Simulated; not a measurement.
A series of calculations on CrSn₁₅S₃₂

**1. Relaxation**

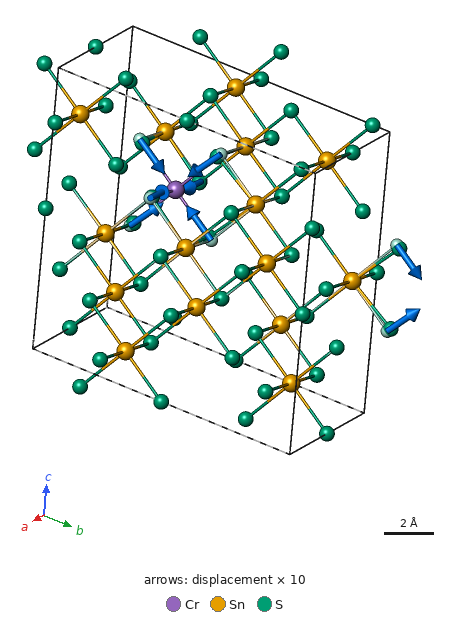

A relaxation of a defect cell of composition CrSn15S32. The starting structure is drawn faded, the final one solid; blue arrows show the displacements, 10 times their true length.

A ball-and-stick model of the cell of the calculation (origin shifted), seen slightly off an axis.

Case: Cr on a Sn site (a), charge +0, atoms relaxed at the host's cell.

Computed with DFT PBE, scalar-relativistic, plane waves, PAW. Settings: plane-wave cutoff 420 eV; k-point mesh 2 × 2 × 2; occupations gaussian; smearing width 0.01 eV; mesh shifted by (0.5, 0.5, 0.5); collinear spin; atoms relaxed in a fixed cell; force threshold 0.025 eV/Å; at most 45 steps.

Question: What happened in the run?

Answer: Over 3 accepted moves (4 points after the start) the energy falls by 0.648 eV per cell of the calculation. The largest force component goes from 0.75 to 0.015 eV/Å. 1 step only repeated the SCF at the same geometry. The largest moves, 0.18 Å, are those of S atoms. By element the largest moves are S 0.18 Å, Sn 0.03 Å. Cr stays in place. The cell doesn't change. Near-neighbour distances that change, for instance: Cr–S 2.599 → 2.417 Å, S–Sn 2.599 → 2.610 Å, S–Sn 2.599 → 2.589 Å. Bond angles that change, for instance: S–Sn–S 89.1° → 82.1°, S–Sn–S 90.9° → 94.7°, S–Sn–S 90.9° → 94.4°. The run took 10 min on 4 threads of Arm Neoverse V1, with other jobs on the host, peak memory 6.7 GiB.

**2. Relaxation**

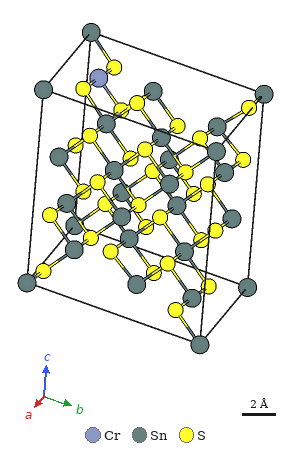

A defect cell of composition CrSn$_{15}$S$_{32}$ (cell charge +1), before the relaxation. The picture is a ball-and-stick view of the cell of the calculation, seen slightly off an axis.

Case: Cr on a Sn site (a), charge +1, atoms relaxed at the host's cell.

Theory: DFT PBE, scalar-relativistic, plane waves, PAW.

Set-up: plane-wave cutoff 420 eV; k-point mesh 2 × 2 × 2; occupations gaussian; smearing width 0.01 eV; mesh shifted by (0.5, 0.5, 0.5); collinear spin; atoms relaxed in a fixed cell; force threshold 0.025 eV/Å; at most 45 steps.

```xyz
48
Lattice="9.2578 -3.2070 6.8277 1.8516 9.6210 -6.8277 -9.2578 3.2070 6.8277" Properties=species:S:1:pos:R:3 pbc="T T T"
Cr   -5.5547    3.2070    6.8277
Sn   -9.2241    3.2064    6.8191
Sn   -0.0010    0.0035    6.8428
Sn    7.4072   -0.0035    6.8126
Sn   -1.8853    3.2076    6.8362
Sn    5.5521    3.2096    6.8126
Sn   -5.5384    9.6505   -0.0085
Sn    3.7031    0.0000    6.8277
Sn    1.8676    3.1792    0.0000
Sn    1.8448    3.2187    6.8277
Sn    0.0000    6.4140    0.0000
Sn    0.0000    6.4140    6.8277
Sn   -1.8676    9.6488    0.0000
Sn   -3.7195    6.3845    6.8362
Sn    3.7057    6.4114    0.0151
Sn    7.4130    6.4023    0.0000
S     3.6998    1.9821    1.3841
S    -0.0008    2.1345    1.4693
S    -0.0141    2.1488    8.3089
S    -1.8554    5.3428    1.4670
S    -1.8508    5.3454    8.3101
S    -3.7066    8.5531    1.4693
S    -5.4237   11.8346    1.3761
S     3.7023    2.1439    8.2984
S     1.8547    5.3301    1.4780
S     1.8612    5.3637    8.3007
S    -0.0114    8.5622    1.4780
S     9.2789    5.3440    1.4730
S    -3.8398    2.2131    8.2118
S     5.5570    5.3274    1.4813
S     3.7067    8.5541    1.4866
S     5.5594   -1.0727    8.2984
S     5.5511    1.0669    5.3411
S     1.8468    1.0727    5.3569
S    -7.2696    4.2009    5.4436
S    -0.0211    4.2770    5.3547
S     0.0114    4.2658   -1.4780
S    -1.8612    7.4643    5.3547
S     5.5555    7.4771   -1.4708
S    -3.8341    4.2004    5.4516
S     3.7008    4.2936    5.3464
S     3.7066    4.2749   -1.4693
S     1.8508    7.4826    5.3452
S     1.8554    7.4852   -1.4670
S     7.4204   -2.1488    5.3464
S    -1.8547    7.4979   -1.4780
S    -3.6998   10.8459   -1.3841
S    -1.8508    1.0725    5.3584
```

Q: What does the optimiser find from here?

A: The energy falls by 66.1 meV per cell of the calculation in 4 geometry steps. The largest force component goes from 0.25 to 0.018 eV/Å. The largest moves, 0.055 Å, are those of Sn2, Sn5, Sn7, Sn9, Sn13 and Sn14. Sn2 goes along [−2 −1 1]. By element the largest moves are Sn 0.055 Å, S 0.050 Å. Cr stays in place. The cell stays as it was. Among the contacts that change: Sn13–S27 2.610 → 2.584 Å, Cr1–S17 2.417 → 2.392 Å, Sn13–S29 2.590 → 2.605 Å, Sn10–S24 2.602 → 2.595 Å. Bond angles that change, for instance: S17–Sn9–S35 82.1° → 79.3°, S30–Sn14–S40 177.1° → 174.6°, S17–Sn9–S37 176.8° → 174.5°.

After the run, drawn alike:

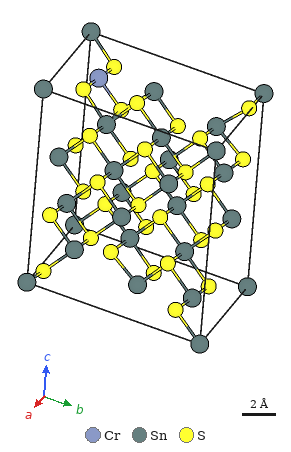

Limits of the set-up: the cell is charged, on a uniform background, and energies carry no finite-size correction.

**3. Defect**

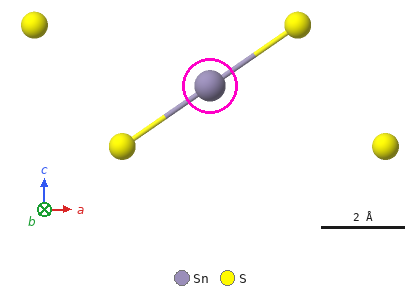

Perfect SnS2. Style: ball-and-stick. Shown: the atoms within 4.6 Å of one point, in a slice 3.4 Å thick across the line of sight, along the b axis.

All numbers below come from DFT PBE, scalar-relativistic, plane waves, PAW. Settings: plane-wave cutoff 420 eV; k-point mesh 2 × 2 × 2; occupations gaussian; smearing width 0.01 eV; mesh shifted by (0.5, 0.5, 0.5); collinear spin. The cell is small and the k-mesh coarse, so the numbers are rough. The axes drawn are those of the host's conventional cell.

A tin atom is replaced by chromium at the ringed place, in charge state 0. The supercell has 48 sites, and the atoms are relaxed at the host's cell.

**How do the neighbours respond?**

In the host the Sn atom has 6 S at 2.60 Å; the Cr atom ends with 6 S at 2.42 Å. Of the host's atoms, a sulfur atom moves furthest from its site, by 0.18 Å. The cell's net moment is 2.00 μB. Relaxing the atoms from the host's sites lowers the energy by 0.65 eV. At a tolerance of 0.02 Å the relaxed supercell has space group C2/m.

The relaxed defect, seen from the same direction:

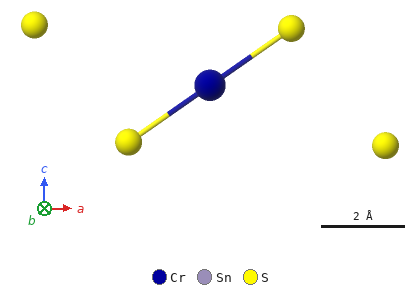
